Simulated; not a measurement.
## Electronic structure of Ga6HN6 (cell with a defect) in real space

```xyz
13
Lattice="0.0000 0.0000 -5.2432 4.8276 2.7872 0.0000 0.0000 -5.5744 0.0000" Properties=species:S:1:pos:R:3 pbc="T T T"
Ga    3.2189   -1.8646   -2.6100
Ga    1.6053    0.9227   -2.6100
Ga    4.8259    0.9265   -2.6099
Ga    1.5818   -0.9193   -5.2364
Ga    4.8259   -0.9639   -5.2363
Ga    3.2424    1.8678   -5.2364
N     3.1841   -1.8444   -0.6541
N     1.6402    0.9428   -0.6541
N     4.8259    0.8862   -0.6541
N     1.6178   -0.9402   -3.2460
N     4.8259   -0.9223   -3.2460
N     3.2064    1.8471   -3.2460
H     4.8259    2.7821   -4.4420
```

Spin-polarised.

The calculation used DFT PBE, scalar-relativistic, plane waves, PAW.

In a PAW calculation such maps are meaningful between the atoms, not at the nuclei.

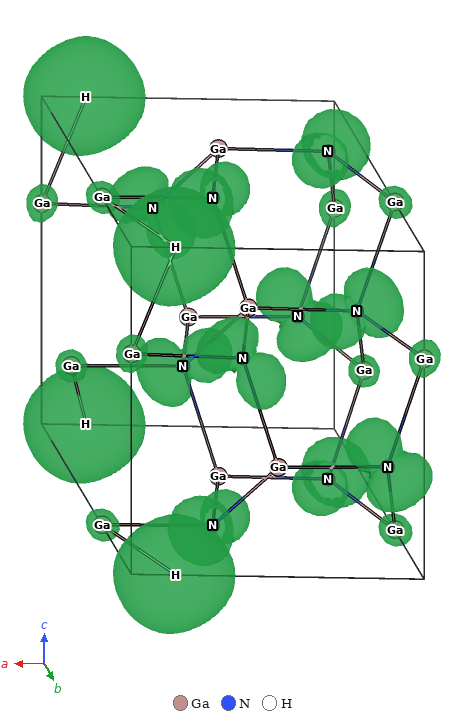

Figure 1. Isosurfaces of the spin density at +0.015 (green) and −0.015 e/Å³ (red), seen at an oblique angle. Sticks mark near contacts.

> Which atoms carry the moments, and with what signs?

The largest spin moments sit on H: +0.3 μB in one cell of 13 atoms, with smaller moments on N (up to +0.05 μB): with much of the spin spread outside that site. The cell of the calculation (13 atoms) carries 0.8 μB of net spin moment. Only one sign reaches the isovalue.

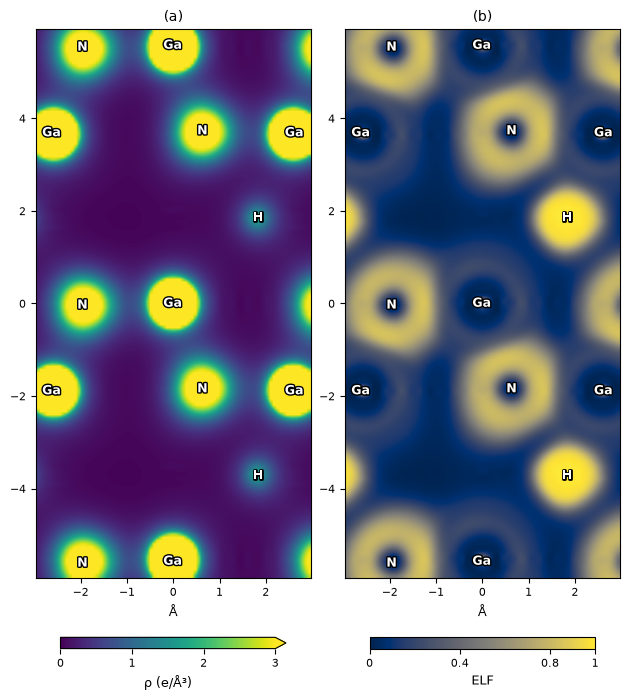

Figure 2. (a) valence charge density (pseudo); (b) ELF on the (011̄) plane of the calculation cell.

> Read the bonding off the picture.

Atoms in the plane: Ga, N and H.
Ga–N (1.96 Å): ρ at the midpoint is about 0.72 e/Å³; the ELF peaks at about 0.85 in the valence shell of N, 0.7 Å from its nucleus, and is about 0.45 at the midpoint.
Ga–H (1.99 Å): ρ at the midpoint is about 0.35 e/Å³; the ELF climbs to about 1 towards the hydrogen.
Between the atoms the lowest density in this plane is 0.03 e/Å³.

> Does the calculation give a band gap?

It is gapless in this calculation (a metal or semimetal).

Run time: a run of the PBE relaxation behind this (13 atoms in its input) took 72 s (wall time) on 4 threads of Arm Neoverse V1, with a peak memory of 0.63 GiB. Command: `dft run input.yaml --threads 4 --pin off --max-ram 8192MiB --backend cpu --events-out ev --progress --plain --runs-dir out`. The host was shared with other jobs. The program was a development build.
